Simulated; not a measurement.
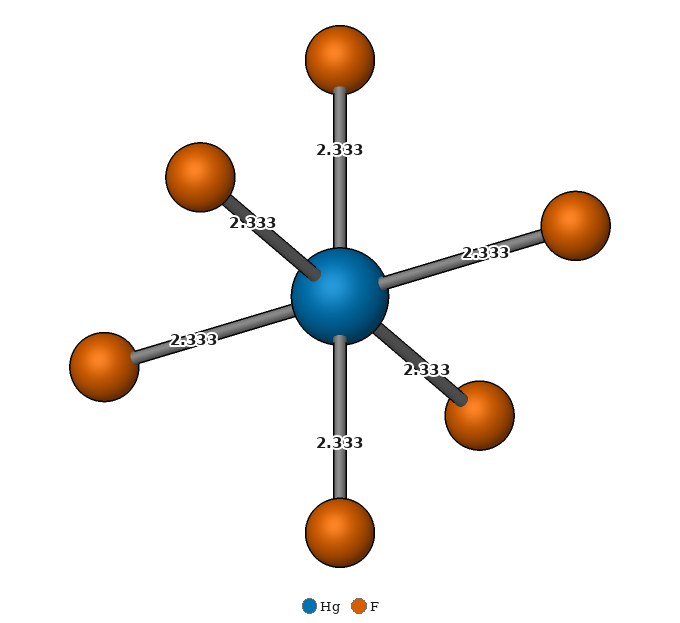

The surroundings of site Hg1 (at 0.500, 0.500, 0.500) in CsHgF3 (Pm-3m), with bond lengths in Å.

Origin of the cell: the end point of a relaxation with the program, DFT, PBE, plane waves, PAW.

```
CELL_PARAMETERS angstrom
4.66603 0.00000 0.00000
0.00000 4.66603 0.00000
0.00000 0.00000 4.66603
ATOMIC_POSITIONS crystal
Cs 0.00000 0.00000 0.00000
Hg 0.50000 0.50000 0.50000
F 0.00000 0.50000 0.50000
F 0.50000 0.00000 0.50000
F 0.50000 0.50000 0.00000
```

Bond valence s = exp((R0 − d)/b), R0 fitted to published crystal structures with b = 0.37 Å; R0 in Å: Hg2+–F 1.855.

### Calculate the bond-valence sum of Hg1 from the bonds drawn.

6 × 0.275 = 1.65 v.u., against a formal valence of 2: underbonded (bonds long for this ion) by 0.35.

Further R0 (Å): Cs+–F 2.283.

### And over the whole structure?

```tsv
site	x, y, z	formal valence	bond-valence sum	difference
Cs1	0.000, 0.000, 0.000	+1	0.77	-0.23
Hg1	0.500, 0.500, 0.500	+2	1.65	-0.35
F1	0.000, 0.500, 0.500	−1	0.81	-0.19
```

These sums include all anions within 5 Å. The global instability index (root mean square of the differences over all atoms) is 0.24 v.u.: above 0.2, which by the usual rule of thumb marks a strained structure, or a parameter that doesn't suit the bond. Cells relaxed with PBE tend to have slightly long bonds, which would lower such sums; a cell held at other lengths needn't follow.

Cost: the PBE relaxation behind this (5 atoms in its input) took 5.6 s (wall time) on 2 threads (processor not recorded). Launch command: `dft run input.yaml --threads 2 --pin off --max-ram 18432MiB --backend cpu --events-out ev --progress --plain --runs-dir out`. The program was a development build.
